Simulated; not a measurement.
The coordinates of a crystal:

```
Al O
1.0
     2.83628    0.00000    0.00000
    -1.41814    2.45629    0.00000
     0.00000    0.00000   35.31376
Al O
8 1
Direct
  0.33333 0.66667 0.25826
  0.00000 0.00000 0.32425
  0.66667 0.33333 0.39025
  0.00000 0.00000 0.45624
  0.33411 0.66822 0.52220
  0.00132 0.00264 0.58798
  0.66726 0.33453 0.65354
  0.00134 0.00268 0.72114
  0.33458 0.66915 0.74174
```

> What would you see if this were drawn?

Composition: Al₈O. In the cell are 8 Al, 1 O, which makes 1 formula unit. The O atoms are each bonded to three Al in a trigonal pyramidal arrangement at 1.79 Å. The contacts within bonding distance build AlO layers parallel to (001); some Al atoms get no bond from the drawing's distance rule.

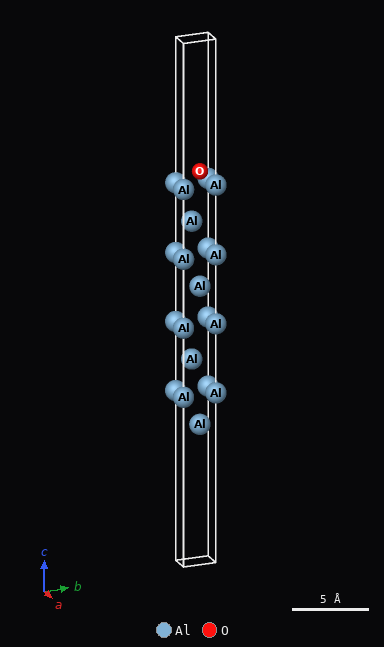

Drawn in the spheres-only manner and seen slightly off an axis. One simulation cell is outlined, and atoms on its boundary appear in each equivalent place. Colours: aluminium light blue, oxygen red.

The initial geometry was a structure based on an entry of the Materials Project, from which, or from its relaxed cell, a slab was cut and an adsorbate added. The atoms were relaxed in a fixed cell with DFT PBEsol, scalar-relativistic, plane waves, PAW, but for four held in place.

The PBEsol relaxation behind this (9 atoms in its input) took 2.4 min (wall time) on 2 threads of Intel Xeon at 2.7 GHz, with a peak memory of 0.61 GiB. The command was `dft run input.yaml --threads 2 --pin off --max-ram 5120MiB --backend cpu --events-out ev --progress --plain --runs-dir out`. The host was shared, and the program was a development build.
